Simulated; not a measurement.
ZrS2: single-point calculation

- system: ZrS2 (slab, 12 atoms in the cell)
- method: DFT PBE+D3(BJ), scalar-relativistic, plane waves, PAW, no spin polarisation

The structure derives from an entry of the Crystallography Open Database. It belongs to a series of runs on one base structure; here: the slab at its places in the relaxed adsorbed structure. Figures and captions count atoms from 1; the log counts them from 0 in places.

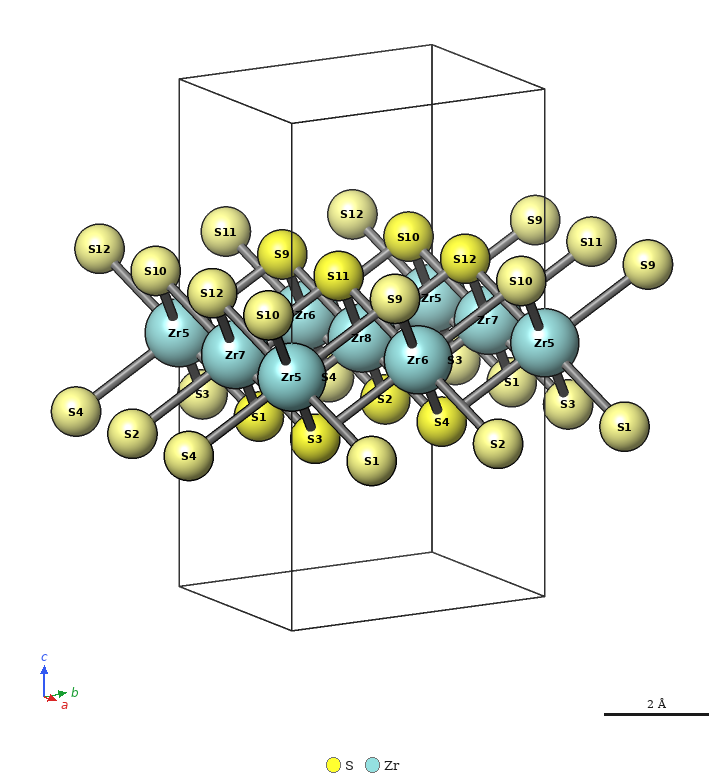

**Figure 1.** The structure (ball-and-stick view of the cell of the calculation, with the vacuum cut short, seen slightly off an axis; neighbours outside the cell are drawn fainter; atoms are numbered from 1 in the order of the input).

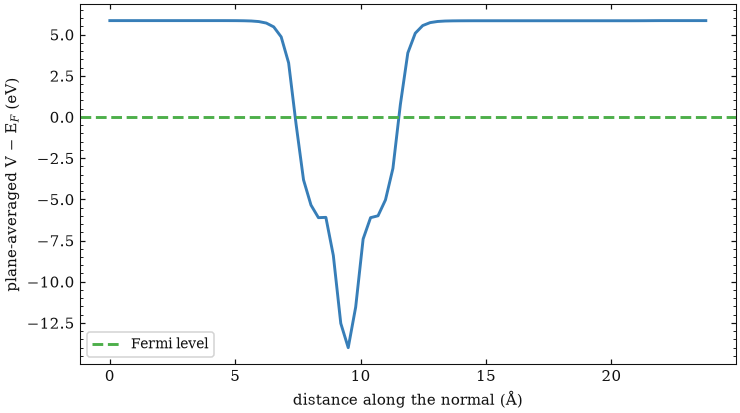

**Figure 2.** Plane average of the electrostatic potential energy of an electron across the cell, from the Fermi level. The vacuum level lies 5.84 eV above the Fermi level.

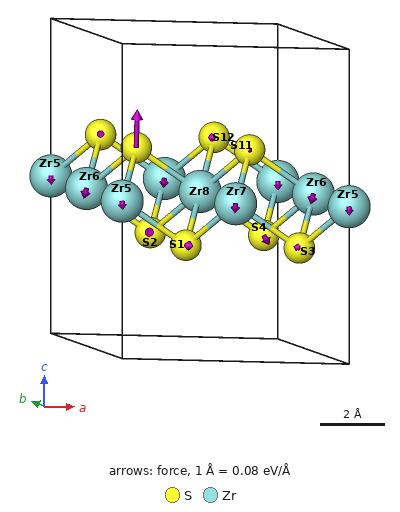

**Figure 3.** Forces on the atoms as pink arrows (ball-and-stick view of the cell of the calculation, with the vacuum cut short, seen slightly off an axis; atoms are numbered from 1 in the order of the input); the smallest are left out. The largest act on S9 (0.10 eV/Å). The geometry is not a stationary point of this energy.

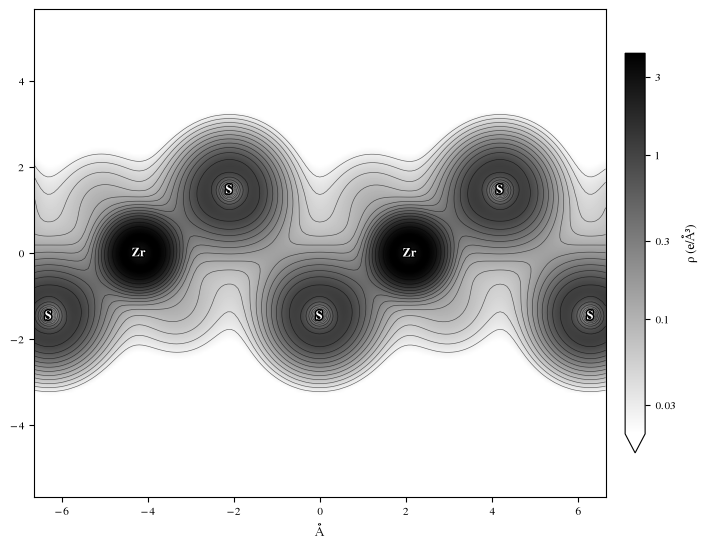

**Figure 4.** Valence pseudo-density on the (110) plane of the calculation cell, a cut from vacuum to vacuum. The section cuts through S and Zr sites. Zr–S (2.56 Å): ρ at the midpoint is about 0.44 e/Å³. The density dies away to nearly zero in the vacuum. In a PAW calculation such maps are meaningful between the atoms, not at the nuclei.

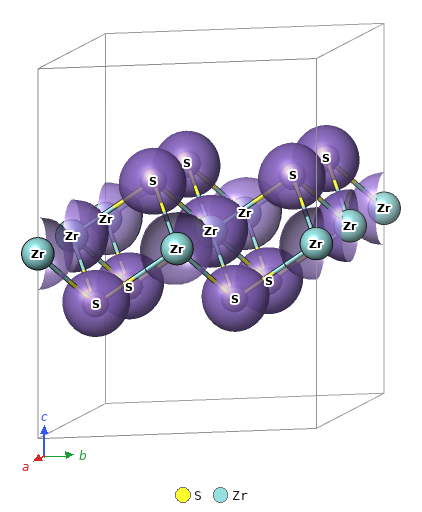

**Figure 5.** Isosurface of the valence pseudo-density at 0.8 e/Å³ (purple), seen slightly off an axis. Sticks mark near contacts. At this value the density breaks into separate islands; it holds about 50 % of the electrons treated as valence (semicore included). It is pinched off along the Zr–S (2.55 Å) contacts. On the grid the lowest density along these lines, outside the cores, is 0.44 e/Å³ (Zr–S, 2.55 Å).

The input that produced these results follows, with the program's output.

### The input
```yaml
crystal:
  lattice:
    - [7.2700394428, 0.0, 0.0]
    - [-3.6350197214, 6.296038844, 0.0]
    - [0.0, 0.0, 24.057608756]
  atoms:
    - { symbol: S, position: [0.3333333333, 0.1666666667, 0.3325351277] }
    - { symbol: S, position: [0.3333333333, 0.6666666667, 0.3325351277] }
    - { symbol: S, position: [0.8333333333, 0.1666666667, 0.3325351277] }
    - { symbol: S, position: [0.8333333333, 0.6666666667, 0.3325351277] }
    - { symbol: Zr, position: [7.52823e-05, 5.15665e-05, 0.3933575748] }
    - { symbol: Zr, position: [-5.87781e-05, 0.4998381163, 0.3934448851] }
    - { symbol: Zr, position: [0.5001131244, -3.66022e-05, 0.3936090023] }
    - { symbol: Zr, position: [0.5003433091, 0.5002830917, 0.3931234148] }
    - { symbol: S, position: [0.16690859, 0.3334547302, 0.4537207022] }
    - { symbol: S, position: [0.1664945246, 0.8328711795, 0.4542836886] }
    - { symbol: S, position: [0.6664467685, 0.3335531777, 0.4542845194] }
    - { symbol: S, position: [0.6672615868, 0.8336163074, 0.4542629693] }
basis:
  ecutwfc: 420
kpoints:
  mp_grid: { grid: [3, 3, 1] }
hamiltonian:
  xc: pbe
  dispersion: d3bj
scf:
  occupations: { method: gaussian, width: 0.05 }
output:
  forces: true
  eigenvalues: true
  write_density: true
  volumetric_format: npy
efield:
  axis: 3
  dipole_correction: true
  ramp_width: 0.04
```

Launch command:
```bash
dft run input.yaml --threads 2 --pin off --max-ram 5120MiB --backend cpu --events-out ev --progress --plain --runs-dir out
```

### Log
```
Engine: dft, aarch64-unknown-linux-gnu
Pseudopotentials: kind: paw
Pseudopotential: S, paw, valence charge 6, recommended cutoff 420 eV (normal), S.paw
Pseudopotential: Zr, paw, valence charge 12, recommended cutoff 420 eV (normal), Zr.paw
Functional definition: PBE
  parameter kappa = 0.804
  parameter beta = 0.06672455060314922
  exchange = pbe_x(kappa = kappa, mu = beta*pi^2/3)
  correlation = pbe_c(beta = beta)
Crystal: 12 atoms, lattice volume = 1101.176 Å³
Basis set: ecut = 420 eV, 21429 PW (Γ), exchange–correlation on 100×100×324 points (8 copies of the dense FFT grid, shifted against one another)
Bands: 60, of which v1, the nominal top of the filled ones, is band 48 counted from 1 (47 counted from 0)
Symmetry: 1 space group operations
Space group: P1 (ITA 1), of the structure as read, at distance tolerance 1.0e-4 Å
k-points: 5 of 9 (time reversal used)
Non-local potential: S, projectors of the file, l = 0: 2, l = 1: 2, l = 2: 2
Non-local potential: Zr, projectors of the file, l = 0: 3, l = 1: 2, l = 2: 2, l = 3: 2
PAW form: soft (Blöchl's): semilocal exchange-correlation on the pseudo side does not see the compensation charge
PAW one-centre angular grid: S, 110 points (default); XC on 64 Gauss nodes
PAW one-centre angular grid: Zr, 590 points (default); XC on 64 Gauss nodes
Initial density: superposition of atomic densities (neutral atoms: chi_scale 0, normalization atom), corrected by the library's trained network
Initial wavefunctions: pseudopotential atomic-orbital guess
Functional: x = pbe(κ = 0.804, μ = 0.2195149727645171), c = pbe(β = 0.06672455060314922)
SCF iter   1: F=—  HF=-23973.452996 eV  |F-HF|=—  |Δ(HF+E_count)|=         —  Δρ=6.33e-4  dr2=7.31e-3  ethr=1.77e-3  p=0.002 e·Å  D=3.25e-4 V/Å  ΔV_dip=-0.01 eV  dr2_dipole=8.04e-11  V_vac-E_F(+/−)=5.70/5.71 eV  ⟨swp⟩=7.6  Hψ=1369  notcnv=0
efield: sawtooth ramp at fractional position 0.8734 (placed from the atoms, in the widest stretch of the axis that holds none; the zero of the levels goes with the place), width 0.0400; the density the first Hamiltonian is built on has a dipole p = 0.002 e·Å; the dipole correction subtracts the counter field D = 3.25e-4 V/Å, which shifts the + side's vacuum level by -0.01 eV against the − side's; the planar-averaged density in the ramp window peaks in size at 1.6e-6 e/Å³
preconditioner: auto → Resta (q_TF=auto, 1.817 Å⁻¹)  ε∞=2.5  [insulator: Δε(μ)=1.050 eV  Ē_g=7.226 eV  σ=0.050 eV  W_gap=1.00  n_scr=108 (ndim 8)  ℏωp=9.0 eV  f_vac=0.724  D(μ)=0.00/eV (n_scr^D=0)  ε∞_Penn≈2.5  vacuum switching on, ρ_ref=3.8e-3 e/Å³]
SCF iter   2: F=—  HF=-23973.450669 eV  |F-HF|=—  |Δ(HF+E_count)|=   2.33e-3  Δρ=3.41e-4  dr2=1.65e-3  ethr=7.61e-6  p=0.002 e·Å  D=3.26e-4 V/Å  ΔV_dip=-0.01 eV  dr2_dipole=4.47e-8  V_vac-E_F(+/−)=5.76/5.77 eV  ⟨swp⟩=2.0  Hψ=583  notcnv=0  defer=7
SCF iter   3: F=—  HF=-23973.453342 eV  |F-HF|=—  |Δ(HF+E_count)|=   2.67e-3  Δρ=1.71e-4  dr2=1.12e-3  ethr=1.72e-6  p=0.002 e·Å  D=2.78e-4 V/Å  ΔV_dip=-0.01 eV  dr2_dipole=2.86e-7  V_vac-E_F(+/−)=5.81/5.82 eV  ⟨swp⟩=2.0  Hψ=425  notcnv=0  defer=7
SCF iter   4: F=—  HF=-23973.453614 eV  |F-HF|=—  |Δ(HF+E_count)|=   2.73e-4  Δρ=4.43e-5  dr2=5.56e-5  ethr=1.17e-6  p=0.002 e·Å  D=3.26e-4 V/Å  ΔV_dip=-0.01 eV  dr2_dipole=1.41e-7  V_vac-E_F(+/−)=5.83/5.84 eV  ⟨swp⟩=2.0  Hψ=385  notcnv=0  defer=7
SCF iter   5: F=—  HF=-23973.453738 eV  |F-HF|=—  |Δ(HF+E_count)|=   1.24e-4  Δρ=1.81e-5  dr2=7.38e-6  ethr=5.79e-8  p=0.002 e·Å  D=2.55e-4 V/Å  ΔV_dip=-0.01 eV  dr2_dipole=7.52e-7  V_vac-E_F(+/−)=5.84/5.85 eV  ⟨swp⟩=2.0  Hψ=405  notcnv=0  defer=7
SCF iter   6: F=—  HF=-23973.453748 eV  |F-HF|=—  |Δ(HF+E_count)|=   9.62e-6  Δρ=1.60e-5  dr2=1.99e-5  ethr=7.68e-9  p=0.003 e·Å  D=4.11e-4 V/Å  ΔV_dip=-0.01 eV  dr2_dipole=3.81e-6  V_vac-E_F(+/−)=5.84/5.85 eV  ⟨swp⟩=2.6  Hψ=408  notcnv=0  defer=7  recentre
SCF iter   7: F=-23973.453746 eV  HF=-23973.453746 eV  |F-HF|=1.65e-8  |Δ(HF+E_count)|=   1.36e-6  Δρ=2.54e-6  dr2=7.13e-8  ethr=1.04e-10  p=0.002 e·Å  D=3.00e-4 V/Å  ΔV_dip=-0.01 eV  dr2_dipole=3.69e-9  V_vac-E_F(+/−)=5.84/5.85 eV  ⟨swp⟩=12.0  Hψ=1665  notcnv=0
SCF 1 converged in 7 iterations: F = -23973.453746 eV  dr2 = 7.13e-8
  greatest PAW one-centre occupation: 0.995 electrons in one spin orbital (limit 2), on the Zr atom at site 7 (counted from 0), in its partial waves of l = 0
SCF converged after 7 iterations
Free energy (F): -23973.453746 eV
Harris-Foulkes:  -23973.453746 eV  (|F-HF|=1.65e-8)
Internal energy: -23973.453746 eV  (E = F + TS)
E sigma→0 (E₀):  -23973.453746 eV
Fermi energy:    -2.548526 eV
Dipole field:    D = 0.000335 V/Å  (p = 0.002039 e·Å, saw-weighted, corrected)
Work function:   Φ+ = 5.8416 eV   Φ− = 5.8496 eV
Levels:          The Fermi level and band energies are counted from a zero that moves with the ramp; work functions are not
--- Per-component energies (eV) ---
  E_band       = -1623.206933
  E_kinetic    = 2188.435899
  E_local      = -54368.356209  (includes V_loc(G=0)·N_el)
  E_nonlocal   = 538.258662
  E_hartree    = 25921.723921
  E_xc         = -1427.789425
  E_vxc        = -1468.139722  (∫ρ·V_xc dr)
  E_paw        = -16615.384854  (= ΣΔE_a)
  E_vpaw       = -356.846086  (= ΣTr[D̂ρ^β])
  E_aug_tail   = 0.000107  (compensation charges beyond the density's cutoff)
  E_efield     = 0.000000  (sawtooth field / dipole correction)
  E_vefield    = 0.000039  (∫n·V_field dr)
  E_ewald      = 19792.628090
  E_disp       = -2.969936  (pairwise vdW)
  E_smearing   = -0.000000  (= −TS)
  E_closure    = -0.000000  (closes the sum)
  Σ components = -23973.453746   (vs F -23973.453746, Δ=0.00e0)
--- Forces (eV/Å), atoms counted from 1 ---
  atom   1  S      0.02207727    -0.01335907    -0.00087778
  atom   2  S     -0.01087332     0.02270079    -0.00068465
  atom   3  S     -0.01313162    -0.00940546     0.00497496
  atom   4  S      0.01383918     0.00437802    -0.02505403
  atom   5  Zr     0.00255786    -0.00630396    -0.02208222
  atom   6  Zr    -0.00810494     0.00502449    -0.02706975
  atom   7  Zr    -0.00333134     0.00491838    -0.02477867
  atom   8  Zr     0.00370828    -0.00493222    -0.00079822
  atom   9  S      0.00277604    -0.00136805     0.09762806
  atom  10  S     -0.00365681     0.01622934     0.00134102
  atom  11  S      0.00678867    -0.00163768    -0.00376992
  atom  12  S     -0.01265356    -0.01624214     0.00108885
  max |Σ_I F_I| component: 8.23e-5 eV/Å
--- Band table (eV; the first three rows and the last of 5) ---
  k-point 0: bands = ["-51.9342", "-51.9152", "-51.9111", "-51.9102", "-30.1285", "-30.1282", "-30.1280", "-30.0070", "-29.9442", "-29.9412", "-29.9405", "-29.9062", "-29.9058", "-29.9033", "-29.8428", "-29.8428", "-15.5608", "-14.7173", "-14.7050", "-14.7046", "-14.4012", "-14.1588", "-14.1512", "-14.1509", "-7.3978", "-7.3976", "-7.3949", "-6.9016", "-5.8756", "-5.8751", "-5.8739", "-5.7025", "-5.7019", "-5.5155", "-5.5145", "-5.5089", "-5.4123", "-5.4105", "-5.4104", "-4.2926", "-4.2878", "-4.2874", "-4.0052", "-4.0050", "-4.0005", "-3.9991", "-3.0770", "-3.0768", "-2.0205", "-2.0196", "-2.0109", "-1.4083", "-1.4075", "-0.5394", "0.3812", "0.3815", "0.3823", "0.7215", "0.7217", "0.7262"]
  k-point 1: bands = ["-51.9291", "-51.9182", "-51.9129", "-51.9104", "-30.0914", "-30.0905", "-30.0590", "-29.9913", "-29.9582", "-29.9487", "-29.9451", "-29.9398", "-29.9384", "-29.9156", "-29.8896", "-29.8584", "-15.2835", "-14.7732", "-14.5835", "-14.5762", "-14.4370", "-14.4064", "-14.3006", "-14.2951", "-6.9371", "-6.9328", "-6.7575", "-6.5624", "-6.2327", "-6.2313", "-6.1450", "-6.1201", "-5.5549", "-5.5166", "-5.4467", "-5.4417", "-5.4373", "-5.1776", "-5.1747", "-4.9196", "-4.9152", "-4.5050", "-4.2447", "-4.2428", "-4.0368", "-3.9305", "-3.6582", "-3.5671", "-1.8288", "-1.4164", "-1.2236", "-1.2198", "-0.6609", "-0.1652", "-0.0094", "-0.0070", "0.1025", "0.4019", "0.5383", "0.5433"]
  k-point 2: bands = ["-51.9291", "-51.9185", "-51.9120", "-51.9111", "-30.0911", "-30.0909", "-30.0590", "-29.9912", "-29.9583", "-29.9483", "-29.9455", "-29.9393", "-29.9388", "-29.9156", "-29.8896", "-29.8585", "-15.2834", "-14.7728", "-14.5837", "-14.5761", "-14.4372", "-14.4068", "-14.3007", "-14.2949", "-6.9373", "-6.9325", "-6.7573", "-6.5622", "-6.2327", "-6.2318", "-6.1457", "-6.1195", "-5.5543", "-5.5164", "-5.4461", "-5.4428", "-5.4375", "-5.1779", "-5.1747", "-4.9198", "-4.9149", "-4.5054", "-4.2442", "-4.2421", "-4.0371", "-3.9308", "-3.6583", "-3.5671", "-1.8295", "-1.4168", "-1.2231", "-1.2194", "-0.6602", "-0.1651", "-0.0095", "-0.0070", "0.1029", "0.4019", "0.5384", "0.5442"]
  k-point 4: bands = ["-51.9292", "-51.9180", "-51.9132", "-51.9103", "-30.0915", "-30.0905", "-30.0590", "-29.9913", "-29.9582", "-29.9489", "-29.9449", "-29.9399", "-29.9383", "-29.9157", "-29.8896", "-29.8584", "-15.2835", "-14.7733", "-14.5839", "-14.5759", "-14.4370", "-14.4063", "-14.3008", "-14.2948", "-6.9374", "-6.9326", "-6.7575", "-6.5624", "-6.2326", "-6.2312", "-6.1451", "-6.1199", "-5.5552", "-5.5166", "-5.4466", "-5.4421", "-5.4370", "-5.1775", "-5.1747", "-4.9204", "-4.9143", "-4.5049", "-4.2455", "-4.2422", "-4.0367", "-3.9304", "-3.6581", "-3.5671", "-1.8287", "-1.4163", "-1.2237", "-1.2198", "-0.6611", "-0.1651", "-0.0101", "-0.0063", "0.1024", "0.4021", "0.5378", "0.5435"]
```

### Key numbers

```json
{"quantity": "outcome", "value": "converged"}
{"quantity": "electrons treated", "value": "96"}
{"quantity": "free energy", "value": "−23973.4537 eV"}
{"quantity": "vacuum level above the Fermi level, top face", "value": "5.84 eV"}
{"quantity": "vacuum level above the Fermi level, bottom face", "value": "5.85 eV"}
{"quantity": "Fermi energy", "value": "−2.549 eV"}
{"quantity": "gap on the k-point mesh", "value": "1.06 eV"}
{"quantity": "vacuum level above the Fermi level (upper face)", "value": "5.84 eV"}
{"quantity": "largest force (length of the vector)", "value": "0.098 eV/Å"}
{"quantity": "hardware", "value": "2 threads of Arm Neoverse V1, 24 GiB of memory available, shared host"}
{"quantity": "wall time", "value": "23 s (CPU time 45 s)"}
{"quantity": "peak memory", "value": "1.2 GiB"}
```
